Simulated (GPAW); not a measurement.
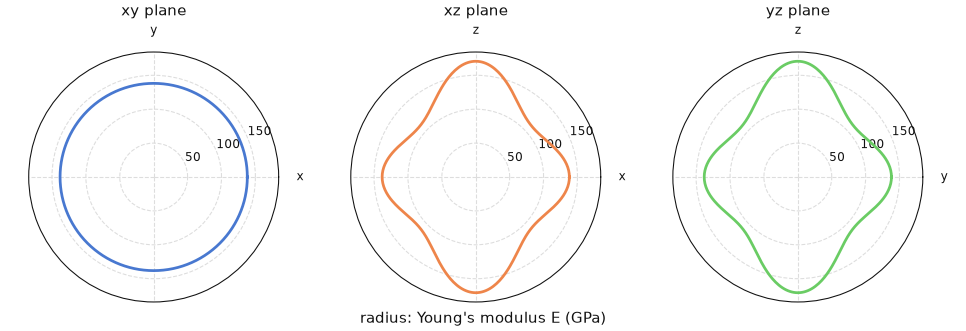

The plot gives the computed Young's modulus as a function of direction in the xy, xz and yz planes.

Method: PAW DFT in plane waves, on a grid or in atomic orbitals, no spin polarisation; elastic constants in Voigt order on the axes of the given cell (GPAW 26.7.0). Level: WC.

**For which of these solids was it computed?**
A. InP, F-43m (No. 216), 25.3 Å³/atom
B. GaP, P6_3mc (No. 186), 20.6 Å³/atom
C. HfS₂, P-3m1 (No. 164), 22.2 Å³/atom

B, GaP: E along x, y, z: 138, 138, 171 GPa. The others give: InP, E along x, y, z: 57.2, 57.2, 57.2 GPa; HfS₂, E along x, y, z: 137, 137, 16.5 GPa.

Timing: 3 timed runs behind this (WC elastic-constant; inputs of 2 to 4 atoms) took 4.7 to 13 min of wall time each, on one thread of Arm Neoverse V1 or Arm Neoverse V2. The hosts were shared with other jobs, which can slow a run.
